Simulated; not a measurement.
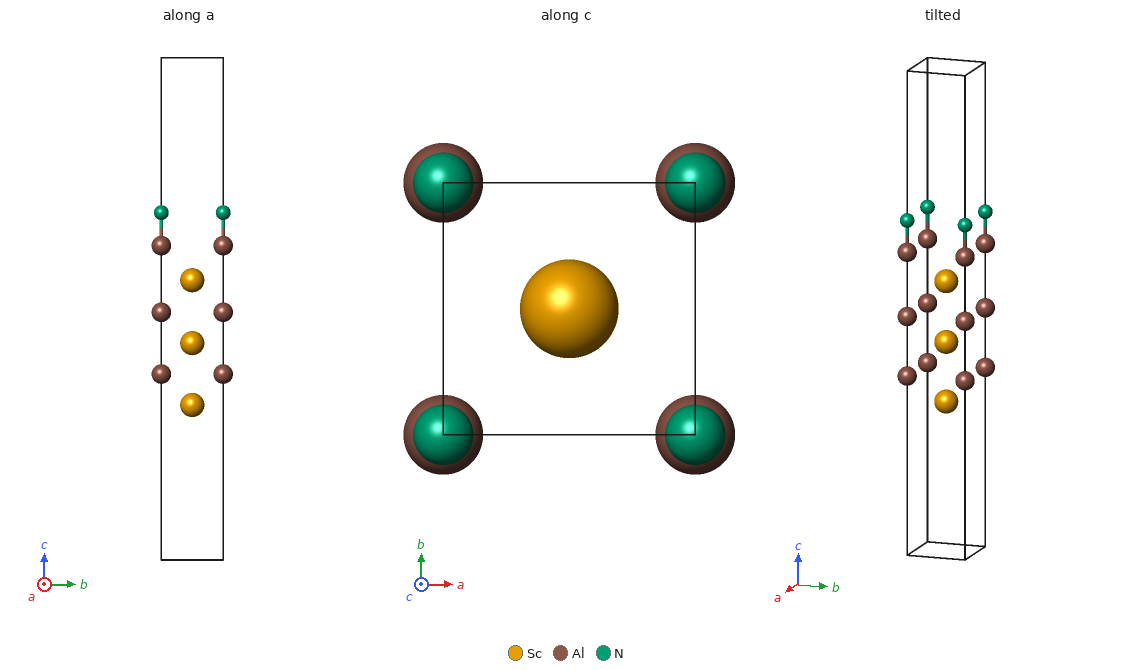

Shown here is a ball-and-stick view of the crystal, taken along the a axis, along the c axis and slightly off an axis. The lines enclose the simulation cell; boundary atoms appear with their images. Cell: a = 3.379 Å, b = 3.379 Å, c = 27.448 Å, α = 90.00°, β = 90.00°, γ = 90.00°.

The material is Sc3Al3N. In the cell are 3 Sc, 3 Al, 1 N, which makes 1 formula unit. The neighbours of N is one Al at about 1.8 Å. Al takes three kinds of site: 1a with no bonds drawn; 1a with no bonds drawn; 1a with one N at about 1.8 Å. The bonds build separate AlN groups; some Al and Sc atoms get no bond from the drawing's distance rule.

It goes back to a structure based on an entry of the Materials Project, from which, or from its relaxed cell, a slab was cut and an adsorbate added. The atoms were relaxed in a fixed cell with the program, DFT PBE, scalar-relativistic, plane waves, PAW, but for three held in place.

Time and hardware: the PBE relaxation behind this (7 atoms in its input) took 72 s on 2 threads of Intel Xeon at 2.5 GHz (Skylake/Cascade Lake), with a peak memory of 0.57 GiB. The host was shared, and the program was a development build.
